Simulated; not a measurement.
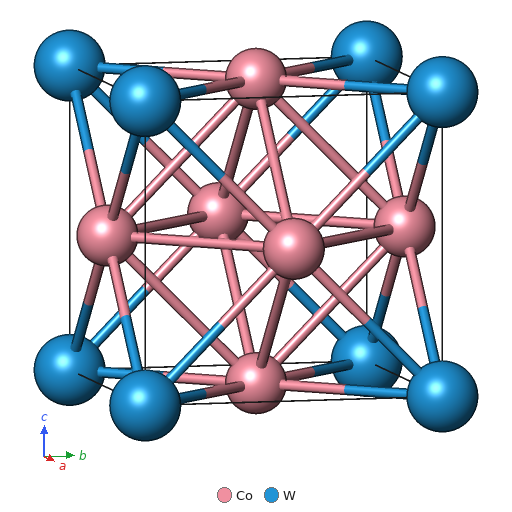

System: Co₃W, space group Pm-3m (No. 221). The picture shows the conventional cell.

Starting cell:
```yaml
crystal:
  lattice:
    - [3.56687, 0.00000, 0.00000]
    - [0.00000, 3.56687, 0.00000]
    - [0.00000, 0.00000, 3.56687]
  atoms:
    - { symbol: Co, position: [0.50000, 0.50000, 0.00000] }
    - { symbol: Co, position: [0.50000, 0.00000, 0.50000] }
    - { symbol: Co, position: [0.00000, 0.50000, 0.50000] }
    - { symbol: W, position: [0.00000, 0.00000, 0.00000] }
```

How it was computed, with an electronic-structure code: fixed-spin-moment curve at fixed atoms: the total collinear moment of the cell is held, energies count from the lowest point of the curve, pressure is positive in compression; plane-wave DFT of a periodic cell. Level: PBEsol, collinear spin.

cell charge 0 e; exact exchange fraction 0; potentials PAW default; wave cutoff 420 eV; k mesh 12x12x12; occupation rule Gaussian; occupation width 0.1 eV.

What does the calculation give for the energy above the lowest and pressure against held cell moment? The held cell moment takes the values 0.0, 1.5, 3.0, 4.5, 6.0, 7.5, 9.0, 10.5, 12.0 μB.

The energy above the lowest rises from 0 meV/atom at held cell moment 0.0 μB to 2839 meV/atom at 12.0 μB. The pressure rises from −4.3 GPa at held cell moment 0.0 μB to 73.8 GPa at 12.0 μB, and changes sign near 2.2 μB.

```
held cell moment (μB)  energy above the lowest (meV/atom)  pressure (GPa)
                  0.0                                   0            -4.3
                  1.5                                  34            -2.2
                  3.0                                 178             2.9
                  4.5                                 358            10.2
                  6.0                                 565            19.4
                  7.5                                 811            29.2
                  9.0                                1242            40.5
                 10.5                                1911            55.2
                 12.0                                2839            73.8
```

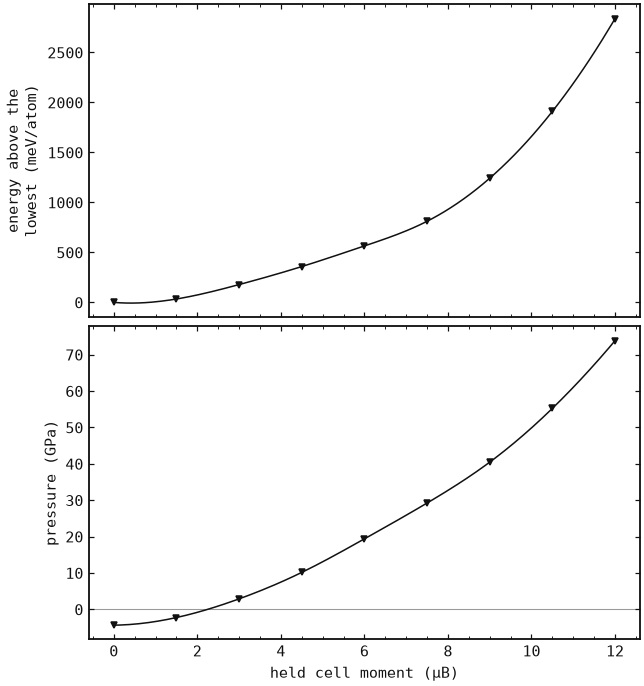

Note: one run started without moments.

Time and hardware: 9 timed runs behind this (PBEsol single point; inputs of 4 atoms) took 9.7 to 22 s of wall time each (median 20 s), on one thread of Arm Neoverse V1. Launch command: `dft run input.yaml --threads 1 --pin off --max-ram 2560MiB --backend cpu --events-out ev --progress --plain --runs-dir out`. The hosts were shared with other jobs. The program was a development build.
